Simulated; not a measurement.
NiO

Input file:

```
crystal:
  lattice:
    - [0.0, 2.1609599945, 1.9551542807]
    - [2.1609599945, 0.0, 1.9551542807]
    - [2.1609599945, 2.1609599945, 0.0]
  atoms:
    - { symbol: Ni, position: [0.0, 0.0, 0.0], spin: 1.14 }
    - { symbol: O, position: [0.5, 0.5, 0.5], spin: 0.2 }
basis:
  ecutwfc: 420
kpoints:
  mp_grid: { grid: [26, 26, 26] }
hamiltonian:
  xc: pbesol
scf:
  occupations: { method: gaussian, width: 0.15 }
output:
  forces: true
  stress: true
  eigenvalues: true
  populations: true
  write_density: true
  write_potential: true
  elf: true
  volumetric_format: npy
magnetization:
  spin_polarized: true
```

Launched as:

```sh
dft run input.yaml --threads 2 --pin off --max-ram 5120MiB --backend cpu --events-out ev --progress --plain --runs-dir out
```

Below, planes, directions and counts refer to the conventional cell (a = 3.06 Å, b = 3.06 Å, c = 3.91 Å, α = 90.00°, β = 90.00°, γ = 90.00°).

Space group I4/mmm; changed on purpose from its base cell (strain +0.050 along x and y, -0.050 along z, atoms carried along); computed pressure about −5 GPa in this cell; spin-polarised.

Method: DFT PBEsol, scalar-relativistic, plane waves, PAW.

The density is the valence pseudo-density of a PAW calculation; it isn't the true density close to the nuclei.

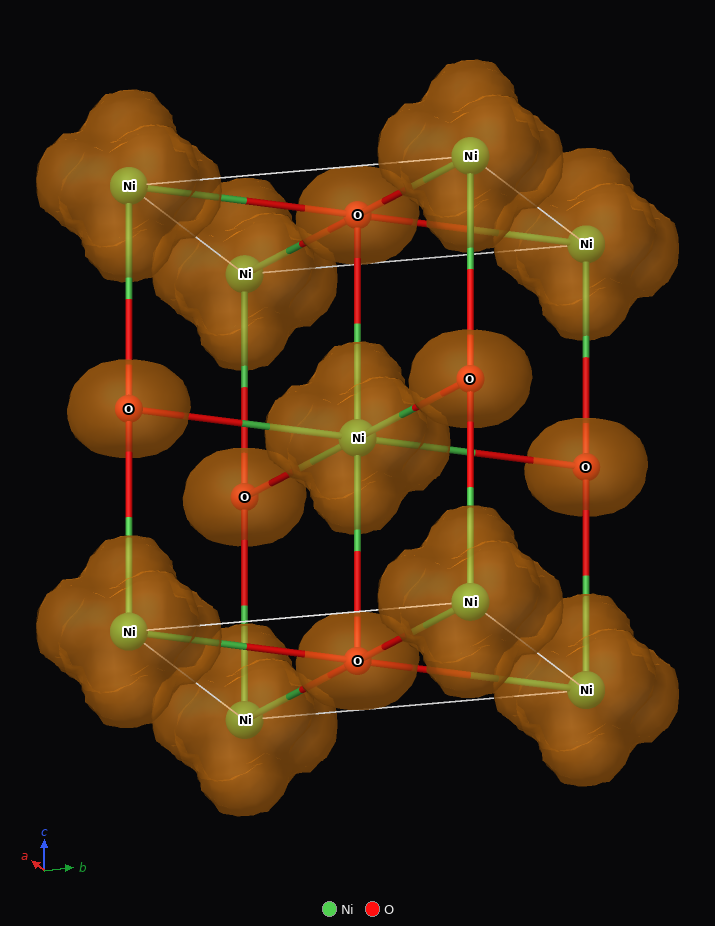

Figure 1. Isosurfaces of the spin density at +0.15 (orange) and −0.15 e/Å³ (purple), seen at an oblique angle. Sticks mark near contacts.

Q: Describe the spin distribution.

A: The largest spin moments sit on Ni: +1.1 μB (×2) in one cell of 4 atoms, with smaller moments on other sites: O (up to +0.22 μB): parallel moments (a ferromagnetic arrangement) in this solution. The cell of the calculation (2 atoms) carries 1.4 μB of net spin moment. Only one sign reaches the isovalue.

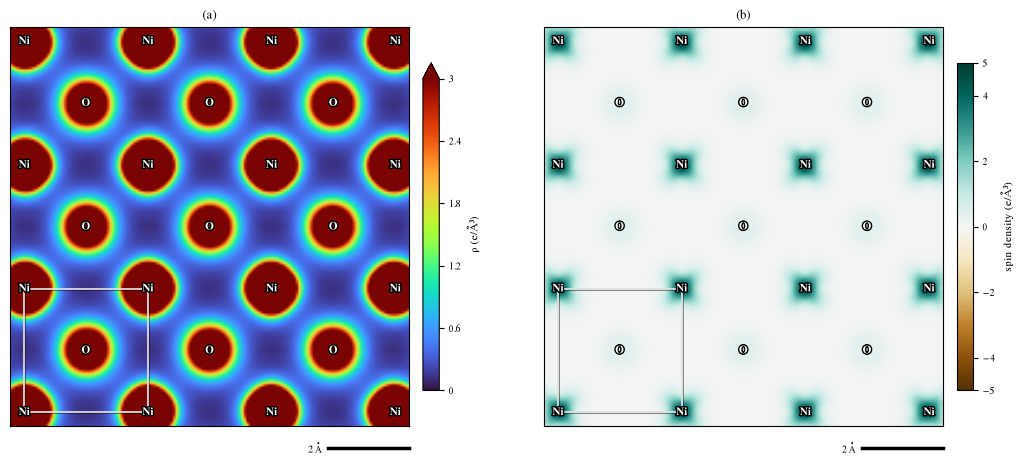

Figure 2. (a) valence pseudo-density; (b) magnetisation density (up minus down) on the (001) plane of the conventional cell.

Q: Describe what can be read from this map.

A: The plane passes through Ni and O nuclei.
Ni–O (2.16 Å): the density is about 0.4 e/Å³ at the midpoint.
Between the atoms the lowest density in this plane is 0.12 e/Å³.

Q: Does the calculation give a band gap?

A: It has no gap at the Fermi level in this calculation; for some compounds with open d or f shells that is a failure of the functional, or of the magnetic order tried, and not a property.

The PBEsol single point behind this (2 atoms in its input) needed 54 s of wall time on 2 threads of Intel Xeon Platinum 8375C (Ice Lake), with a peak memory of 0.98 GiB. The host was shared, so the time is rough. The program was a development build.
